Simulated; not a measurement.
## HgO: single-point calculation

- system: HgO (P3₂21, 6 atoms in the cell)
- method: DFT, PBE, plane waves, PAW, Ueff = 4 eV on Hg f

The structure derives from a Materials Project entry.

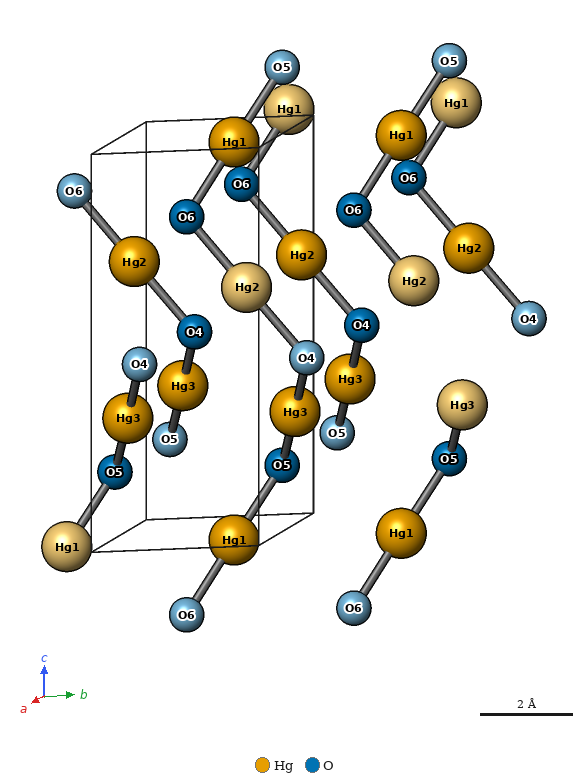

Fig. 1: The structure (ball-and-stick view of the cell of the calculation, repeated 1 × 2 × 1, seen slightly off an axis; neighbours outside the cell are drawn fainter; atoms are numbered from 1 in the order of the input). An atom can appear more than once, as a periodic image.

**Input**
```yaml
crystal:
  lattice:
    - [3.742685179999, 0.0, 0.0]
    - [-1.87134259, 3.241260444247, -6.295461208834e-33]
    - [0.0, -1.726317591966e-32, 8.921024195388]
  atoms:
    - { symbol: Hg, position: [0.7816451032528, 0.7816451032528, 1.710569414459e-49] }
    - { symbol: Hg, position: [0.2183548967472, 2.227251210023e-19, 0.6666666666667] }
    - { symbol: Hg, position: [-1.387778780781e-17, 0.2183548967472, 0.3333333333333] }
    - { symbol: O, position: [0.429620611236, 0.429620611236, 0.5] }
    - { symbol: O, position: [0.570379388764, 2.227251210023e-19, 0.1666666666667] }
    - { symbol: O, position: [2.219195306965e-33, 0.570379388764, 0.8333333333333] }
basis:
  ecutwfc: 420
  ecutrho_ratio: 4
kpoints:
  mp_grid: { grid: [8, 8, 4] }
hamiltonian:
  xc: pbe
  hubbard: { sites: [{ species: Hg, l: f, u_eff: 4.0 }] }
scf:
  occupations: { method: gaussian, width: 0.05 }
  max_iter: 75
output:
  forces: true
  stress: true
```

Machine: 4 threads of Arm Neoverse V2, 24 GiB of memory available, shared host.

Command:
```bash
dft run input.yaml --threads 4 --pin off --max-ram 8192MiB --backend cpu --events-out ev --progress --plain --runs-dir out
```

**Log**
```
Error: inconsistent input (hamiltonian.hubbard.sites[].l, hamiltonian.hubbard.sites[].shell): hamiltonian.hubbard: the Hg pseudopotential carries no l=3 pseudo-atomic shell — pick an l its table provides
```

**What the run reported**

- outcome: refused by the program
- space group (tolerance 0.01 Å): P3₂21 (154)

**What went wrong**

The input was spoiled on purpose: a U on a shell that isn't there (`hamiltonian.hubbard`). The program refused the input: “inconsistent input (hamiltonian.hubbard.sites[].l, hamiltonian.hubbard.sites[].shell): hamiltonian.hubbard: the Hg pseudopotential carries no l=3 pseudo-atomic shell — pick an l its table provides”

Time and hardware: the run behind this (6 atoms in its input) lasted 0.08 s of wall time on 4 threads of Arm Neoverse V2. The machine was shared with other jobs. The program was a development build.
